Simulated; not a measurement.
A periodic structure is given below.

```
CELL_PARAMETERS angstrom
5.61670 0.00000 0.00000
-2.80835 4.86420 0.00000
0.00000 0.00000 14.28600
ATOMIC_POSITIONS crystal
Ni 0.16667 0.33333 0.83333
Ni 0.66667 0.83333 0.83333
Ni 0.16667 0.83333 0.83333
Pb 0.66667 0.33333 0.83333
Pb 0.00000 0.00000 0.00000
Se 0.33333 0.66667 0.94757
Se 0.00000 0.00000 0.71910
Ni 0.83333 0.66667 0.16667
Ni 0.33333 0.16667 0.16667
Ni 0.83333 0.16667 0.16667
Pb 0.33333 0.66667 0.16667
Pb 0.66667 0.33333 0.33333
Se 0.00000 0.00000 0.28090
Se 0.66667 0.33333 0.05243
Ni 0.50000 0.00000 0.50000
Ni 0.00000 0.50000 0.50000
Ni 0.50000 0.50000 0.50000
Pb 0.00000 0.00000 0.50000
Pb 0.33333 0.66667 0.66667
Se 0.66667 0.33333 0.61423
Se 0.33333 0.66667 0.38577
```

> What crystal do these data define?

Chemical formula Ni₃Pb₂Se₂. It is rhombohedral (trigonal R), space group R-3m (No. 166). The cell has 21 atoms, namely 9 Ni, 6 Pb, 6 Se. The neighbours of Ni are two Se in a linear arrangement at 2.30 Å. Around each Se lie four Pb and three Ni (3.13 to 3.33 Å to Pb, 2.30 Å to Ni). Some metal-metal contacts may not be counted. The bonds build a three-dimensional framework.

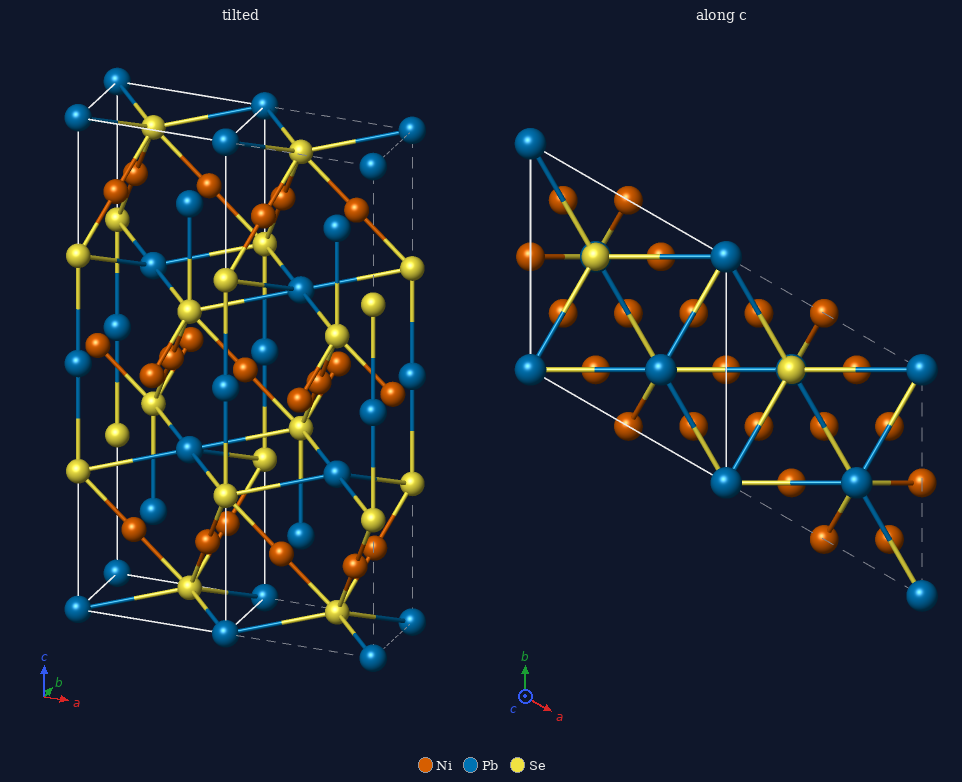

A ball-and-stick rendering, viewed slightly off an axis and along the c axis. A block of 2×1×1 cells is shown, with one conventional unit cell in solid outline.

The initial geometry was a structure as deposited in the Crystallography Open Database. Earlier steps of the study may have refined or changed the cell and positions. It was set up as input for a calculation with the program.

Cost: the r2SCAN single point behind this (7 atoms in its input) was stopped at its time limit after 4.8 min of wall time on one thread of Arm Neoverse V2, with a peak memory of 2.1 GiB. The command was `dft run input.yaml --threads 1 --pin off --max-ram 2560MiB --backend cpu --events-out ev --progress --plain --runs-dir out`. The host was shared, so the time is rough. The program was a development build.
